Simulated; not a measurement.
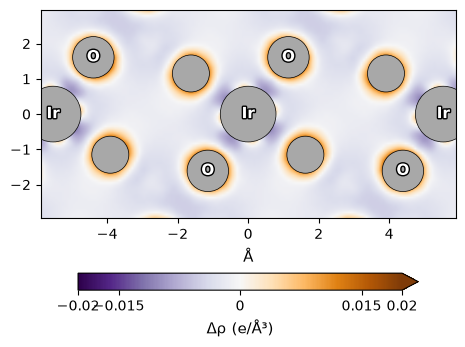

IrO2. Difference of the valence pseudo-densities of two functionals at the same geometry, on the (111) plane of the calculation cell: one of PBE and PBEsol less the other.

Both computed with an electronic-structure code (plane waves, PAW), on the same k-point mesh. Grey discs cover the atomic cores.

> Which was subtracted from which, and what does the map show?

It is PBE less PBEsol. Against PBEsol, PBE gives a change of −0.008 e/Å³ at the midpoint of Ir–O.

Of two timed runs behind this, the shorter took 41 s of wall time and the longer 45 s, on 2 to 4 threads of Intel Xeon Platinum 8259CL (Skylake/Cascade Lake) or Intel Xeon Platinum 8488C (Sapphire Rapids). Shared hosts; development build.
